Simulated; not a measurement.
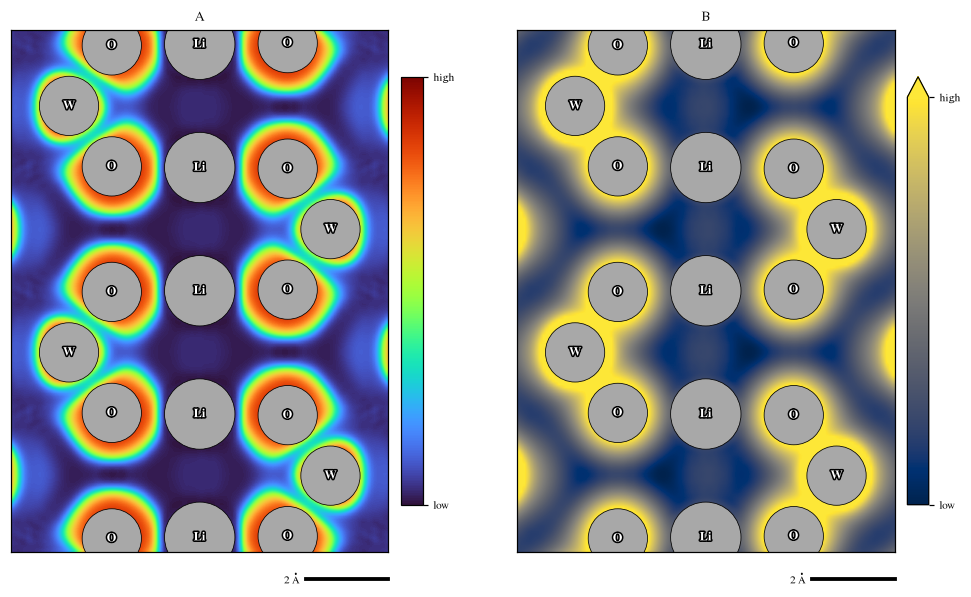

Li2WO4: 2 fields on the (101) plane of the conventional cell, with unlabelled colour scales. Grey discs cover the atomic cores.

Space group Fd-3m; Hubbard U of 6.2 eV on W d only.

Level of theory: DFT PBE+U+D3(BJ), scalar-relativistic, plane waves, PAW.

> Match the panels to the quantities (electron localisation function and valence pseudo-density).

Panel A: electron localisation function. Panel B: valence pseudo-density. From the grid: W–O (1.80 Å): ρ at the midpoint is about 1.5 e/Å³; the ELF peaks at about 0.75 in the valence shell of O, 0.6 Å from its nucleus, and drops to about 0.30 between the two atoms. Li–O (2.13 Å): ρ at the midpoint is about 0.23 e/Å³; the ELF peaks at about 0.85 in the valence shell of O, 0.6 Å from its nucleus, and falls to about 0 next to Li; an ionic contact with no shared pair.

Cost: the PBE+U+D3(BJ) cell relaxation behind this (14 atoms in its input) took 6.6 s of wall time on 2 threads of Arm Neoverse V2, with a peak memory of 0.49 GiB. The host was shared, and the program was a development build.
